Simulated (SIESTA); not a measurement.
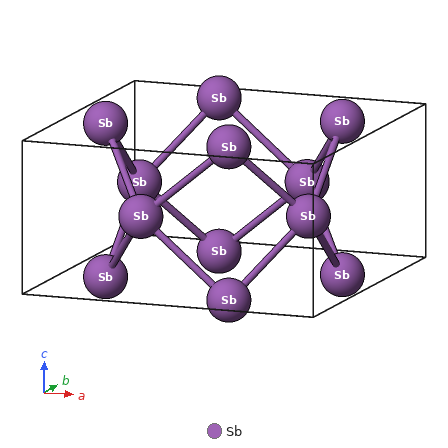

System: Sb, space group I4/mcm (No. 140). The picture shows the conventional cell.

Starting cell:
```xyz
4
Lattice="-4.0300 4.0300 2.0255 4.0300 -4.0300 2.0255 4.0300 4.0300 -2.0255" Properties=species:S:1:pos:R:3 pbc="T T T"
Sb    1.2192    5.2492    0.0000
Sb    2.8108    1.2192    0.0000
Sb    2.8108   -1.2192    2.0255
Sb    1.2192    2.8108    2.0255
```

Computed with SIESTA 5.4.2: DFT in numerical atomic orbitals with pseudopotentials, no spin polarisation; energies at scaled volumes of the given cell, shape and fractions fixed, counted from the fit's minimum, third-order Birch-Murnaghan fit. Level: PBEsol.

k mesh 7×7×7; occupations Fermi–Dirac; smearing width 0.05 eV; potentials PseudoDojo 0.4 standard, converted to PSML, two zetas on semicore shells; program settings basis DZP, mesh cutoff 500 Ry.

What does the calculation give for the energy and pressure against volume? The volume takes the values 30.92, 31.58, 32.24, 32.90, 33.55, 34.21, 34.87 Å³/atom.

A third-order Birch–Murnaghan fit gives V0 = 33.38 Å³/atom, B0 = 52.2 GPa and B′ = 4.2. The energy is 33.78 meV/atom at volume 30.92 Å³/atom and 9.98 meV/atom at 34.87 Å³/atom; the lowest computed point is at volume 33.55 Å³/atom (0.14 meV/atom). The pressure falls from 4.71 GPa at volume 30.92 Å³/atom to −2.06 GPa at 34.87 Å³/atom, and changes sign near 33.39 Å³/atom.

| volume (Å³/atom) | energy (meV/atom) | pressure (GPa) |
| --- | --- | --- |
| 30.92 | 33.78 | 4.71 |
| 31.58 | 17.49 | 3.25 |
| 32.24 | 6.82 | 1.98 |
| 32.90 | 1.17 | 0.80 |
| 33.55 | 0.14 | −0.27 |
| 34.21 | 3.23 | −1.21 |
| 34.87 | 9.98 | −2.06 |

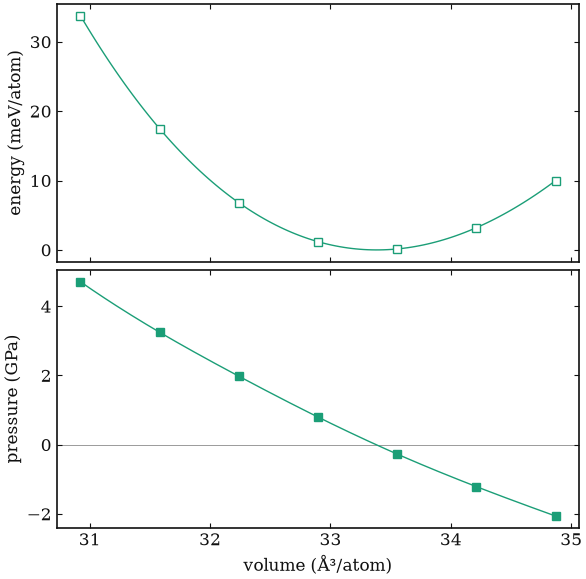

Caveats: mulliken charges mean little with such far-reaching orbitals; the atomic fractions, and in a volume scan the shape, are frozen while scaling, which makes layered, chain and framework solids too stiff.

Timing: the PBEsol equation of state behind this (4 atoms in its input) took 8.9 min (wall time) on one thread of Arm Neoverse V2. The host was shared, so the time is rough.
